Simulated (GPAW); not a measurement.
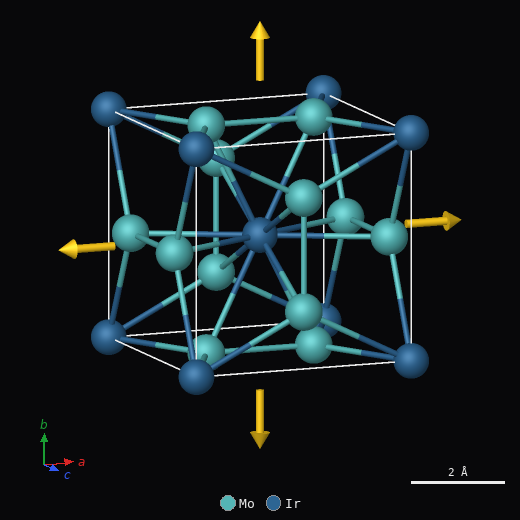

Mo₃Ir, Cr₃Si (A15) type, space group Pm-3n (No. 223). The run's cell of 8 atoms is drawn unstrained, with atoms on its boundary repeated; the arrows mark the Cartesian directions x (along a) and y (along b), along which it is stretched or compressed while the other dimension is held. The atoms keep their fractional positions. The cell is a structure listed in the Materials Project. It needn't be the stable form of this composition.

Alike in all runs: GPAW 26.7.0; functional PBEsol; potentials PAW data sets generated in the run's folder for this functional; cutoff 600 eV; k mesh 4 × 4 × 4 on the run's cell of 8 atoms; occupations fermi-dirac, width 0.05 eV; no spin polarisation; no spin-orbit coupling. Stress is positive in compression, averaged over the directions named.

| strain (%) | ΔE (meV/atom) | stress along x/y (GPa) | stress across, z (GPa) |
| --- | --- | --- | --- |
| −4 | 33.7 | 20.89 | 4.96 |
| −2 | -12.2 | 3.94 | -3.24 |
| −1 | -12.8 | -3.31 | -6.69 |
| 0 | 0.0 | -9.81 | -9.81 |
| +1 | ? | ? | ? |
| +2 | 60.9 | -20.74 | -15.20 |

Fit the stress along the strain with a parabola, read off its slope at zero strain, and fill in the missing row.

Answer. The slope at zero strain is -618 GPa per unit strain, so the clamped-ion biaxial stiffness at fixed height (C11 + C12 in these axes where the plane is isotropic) is about 620 GPa. The fit puts the stress at +1 % at -15.67 GPa. The run gave -15.60 GPa along, -12.63 GPa across and ΔE = 24.9 meV/atom.

At which strain does the stress along the strained direction vanish?

Answer. Near −1.5 %: the cell as given is stretched along it at this level of theory (-9.8 GPa), so the energy is least there and not at zero.

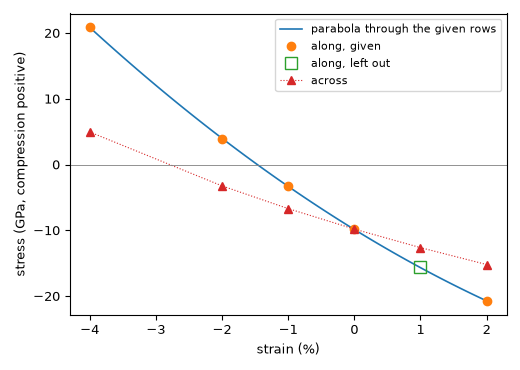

Stress against strain.

Caveat: the density grid can change from cell to cell, which puts small steps into energies and stress; letting the atoms relax at each strain would lower the stiffness, in open frameworks by much; the slope belongs to a cell under 10 GPa of tension, not to the crystal at rest; spin-orbit coupling is left out, which matters for Ir, if less for volumes and forces than for levels.

Timing: 6 timed runs behind this (PBEsol single point; inputs of 8 atoms) took 4.1 to 11 min of wall time each (median 9.3 min), on one thread of Arm Neoverse N1. The hosts were shared with other jobs.
